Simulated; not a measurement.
## Energy of Al3Cu along an even scaling of the cell

System: Al3Cu (Pm-3m, 4 atoms in the cell).
Method: DFT r2SCAN, scalar-relativistic, plane waves, PAW, no spin polarisation.

The 6 runs differ only in the geometry, by an even scaling of the cell at fixed fractional positions. The structure derives from a Materials Project entry.

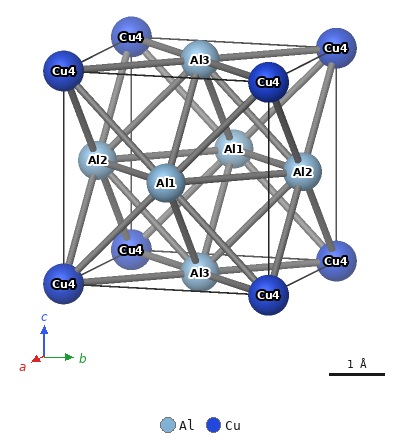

Figure 1. The structure of run 4 (ball-and-stick view of the cell of the calculation, seen slightly off an axis; atoms are numbered from 1 in the order of the input).

### Input of run 4
```yaml
crystal:
  lattice:
    - [3.9276293258, 0.0, 0.0]
    - [0.0, 3.9276293258, 0.0]
    - [0.0, 0.0, 3.9276293258]
  atoms:
    - { symbol: Al, position: [0.0, 0.5, 0.5] }
    - { symbol: Al, position: [0.5, 0.0, 0.5] }
    - { symbol: Al, position: [0.5, 0.5, 0.0] }
    - { symbol: Cu, position: [0.0, 0.0, 0.0] }
basis:
  ecutwfc: 500
kpoints:
  mp_grid: { grid: [12, 12, 12] }
hamiltonian:
  xc: r2scan
scf:
  occupations: { method: gaussian, width: 0.1 }
output:
  forces: true
  stress: true
  eigenvalues: true
```

Command:
```bash
dft run input.yaml --threads 1 --pin off --max-ram 2560MiB --backend cpu --events-out ev --progress --plain --runs-dir out
```

Lattice vectors (Å) and fractional positions of run 4:
```
   3.927629    0.000000    0.000000
   0.000000    3.927629    0.000000
   0.000000    0.000000    3.927629
Al  0.000000  0.500000  0.500000
Al  0.500000  0.000000  0.500000
Al  0.500000  0.500000  0.000000
Cu  0.000000  0.000000  0.000000
```

Run 3 differs from it as follows:
```diff
-    - [3.9276293258, 0.0, 0.0]
-    - [0.0, 3.9276293258, 0.0]
-    - [0.0, 0.0, 3.9276293258]
+    - [3.8498339428, 0.0, 0.0]
+    - [0.0, 3.8498339428, 0.0]
+    - [0.0, 0.0, 3.8498339428]
```

### Results, with one run withheld

| run | volume per atom (Å³) | free energy per atom, from the lowest run given (meV) | pressure (GPa) |
| --- | --- | --- | --- |
| 1 | 13.382 | 41.96 | 12.14 |
| 2 | 13.824 | 15.18 | 7.44 |
| 3 | 14.265 | ? | ? |
| 4 | 15.147 | 0.00 | −2.95 |
| 5 | 15.588 | 11.65 | −5.45 |
| 6 | 16.177 | 36.90 | −8.21 |

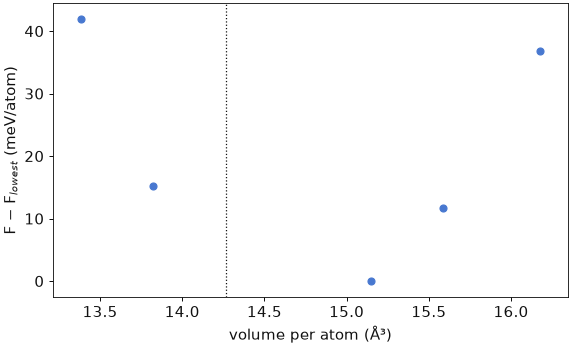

Figure 2. Free energy per atom of the runs given; the dotted line marks run 3.

Fit the runs given and predict run 3.

A cubic polynomial in V^(−2/3) (the Birch–Murnaghan form), fitted to the 5 runs given, misses them by at most 0.02 meV per atom. With x = V^(−2/3) − 0.16619 Å⁻², it reads F = −4.0692 − 328.63 x + 3.9163e+05 x² + 2.7654e+05 x³ (meV per atom). At run 3 it gives 0.42 meV per atom, and the run itself gives 0.38. The slope of the fit gives a pressure −dF/dV of 3.41 GPa there, and the run prints 3.42 GPa. The fit has its minimum at 14.705 Å³ per atom, where V d²F/dV² gives 105 GPa: the bulk modulus at this level, since symmetry fixes the shape and the positions.

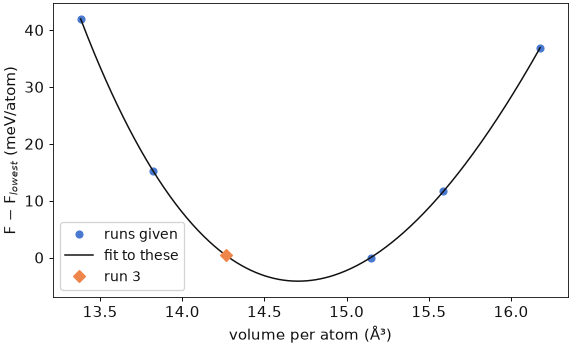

Figure 3. The fit and the withheld run.

### Output, shortened to warnings, some set-up lines, iterations and results (run 3)
```
Basis set: ecut = 500 eV, 1419 PW (Γ), exchange–correlation on 120×120×120 points (64 copies of the dense FFT grid, shifted against one another)
Symmetry: 48 space group operations
k-points: 84 of 1728
Initial density: superposition of atomic densities (neutral atoms: chi_scale 0, normalization atom), corrected by the library's trained network
[...]
SCF iter   1: F=—  HF=-8252.593319 eV  |F-HF|=—  |Δ(HF+E_count)|=         —  Δρ=2.64e-2  dr2=2.96e-1  dr2_τ=1.81e-2  ethr=1.77e-3  ⟨swp⟩=6.0  Hψ=8176  notcnv=0
SCF iter   2: F=—  HF=-8252.621893 eV  |F-HF|=—  |Δ(HF+E_count)|=   2.86e-2  Δρ=2.34e-2  dr2=1.66e-1  dr2_τ=1.55e-3  ethr=1.06e-3  ⟨swp⟩=2.2  Hψ=3237  notcnv=0  defer=20
SCF iter   3: F=—  HF=-8252.577479 eV  |F-HF|=—  |Δ(HF+E_count)|=   4.44e-2  Δρ=4.64e-3  dr2=1.73e-2  dr2_τ=2.88e-5  ethr=5.92e-4  ⟨swp⟩=2.0  Hψ=2456  notcnv=0  defer=20
SCF iter   4: F=—  HF=-8252.573254 eV  |F-HF|=—  |Δ(HF+E_count)|=   4.22e-3  Δρ=2.24e-3  dr2=1.55e-3  dr2_τ=1.97e-5  ethr=6.18e-5  ⟨swp⟩=1.4  Hψ=2344  notcnv=0  defer=19
SCF iter   5: F=—  HF=-8252.573522 eV  |F-HF|=—  |Δ(HF+E_count)|=   2.67e-4  Δρ=6.45e-4  dr2=3.93e-4  dr2_τ=9.49e-7  ethr=5.55e-6  ⟨swp⟩=2.1  Hψ=2012  notcnv=0  defer=19
SCF iter   6: F=—  HF=-8252.573452 eV  |F-HF|=—  |Δ(HF+E_count)|=   6.93e-5  Δρ=3.95e-4  dr2=1.10e-4  dr2_τ=3.03e-7  ethr=1.40e-6  ⟨swp⟩=1.1  Hψ=1585  notcnv=0  defer=19
SCF iter   7: F=—  HF=-8252.573433 eV  |F-HF|=—  |Δ(HF+E_count)|=   1.89e-5  Δρ=9.47e-5  dr2=5.32e-6  dr2_τ=1.75e-8  ethr=3.92e-7  ⟨swp⟩=1.5  Hψ=1765  notcnv=0  defer=19
SCF iter   8: F=—  HF=-8252.573416 eV  |F-HF|=—  |Δ(HF+E_count)|=   1.76e-5  Δρ=6.42e-6  dr2=3.29e-8  dr2_τ=1.88e-10  ethr=3.57e-10  ⟨swp⟩=3.9  Hψ=6248  notcnv=0
SCF iter   9: F=-8252.573416 eV  HF=-8252.573416 eV  |F-HF|=2.16e-9  |Δ(HF+E_count)|=  6.53e-10  Δρ=2.09e-6  dr2=3.24e-9  dr2_τ=1.45e-11  ethr=1.18e-10  ⟨swp⟩=2.0  Hψ=4889  …
SCF 1 converged in 9 iterations: F = -8252.573416 eV  dr2 = 3.24e-9
SCF converged after 9 iterations
Free energy (F): -8252.573416 eV
Harris-Foulkes:  -8252.573416 eV  (|F-HF|=2.16e-9)
Internal energy: -8252.568515 eV  (E = F + TS)
E sigma→0 (E₀):  -8252.570965 eV
Entropy (-TS):   -0.004901 eV (-1.225 meV/atom)
Fermi energy:    10.692264 eV
--- Per-component energies (eV) ---
  E_band       = -464.409108
  E_kinetic    = 372.333693
  E_local      = -5976.325180  (includes V_loc(G=0)·N_el)
  E_nonlocal   = 421.766769
  E_hartree    = 2711.620262
  E_xc         = -195.869282
  E_vxc        = -221.282452  (∫ρ·V_xc dr)
  E_paw        = -3095.396056  (= ΣΔE_a)
  E_vpaw       = -497.218577  (= ΣTr[D̂ρ^β])
  E_aug_tail   = 0.000143  (compensation charges beyond the density's cutoff)
  E_vtau       = 13.080908  (kinetic-family band-sum trace: ∫τ·v_τ [+ j·A + Jᵃ·Aᵃ] dr)
  E_ewald      = -2490.217433
  E_core_change = -0.481432  (= ΣΔE_core)
  E_smearing   = -0.004901  (= −TS)
  E_closure    = 0.000000  (closes the sum)
  Σ components = -8252.573416   (vs F -8252.573416, Δ=0.00e0)
--- Forces (eV/Å), atoms counted from 1 ---
  atom   1  Al     0.00000000    -0.00000000     0.00000000
  atom   2  Al    -0.00000000     0.00000000     0.00000000
  atom   3  Al    -0.00000000    -0.00000000    -0.00000000
  atom   4  Cu    -0.00000000     0.00000000     0.00000000
  max |Σ_I F_I| component: 9.20e-31 eV/Å
--- Stress (GPa, compression-positive) ---
        3.418406       0.000000       0.000000
        0.000000       3.418406       0.000000
        0.000000       0.000000       3.418406
  P = ⅓ Tr σ = 3.4184 GPa (34.184 kbar)
```

Timing: 6 timed runs behind this (r2SCAN single point; inputs of 4 atoms) needed 5.1 to 27 s of wall time each (median 24 s), on one thread of AMD EPYC 7571 or Intel Xeon 6975P-C (Granite Rapids). The hosts were shared with other jobs. The program was a development build.
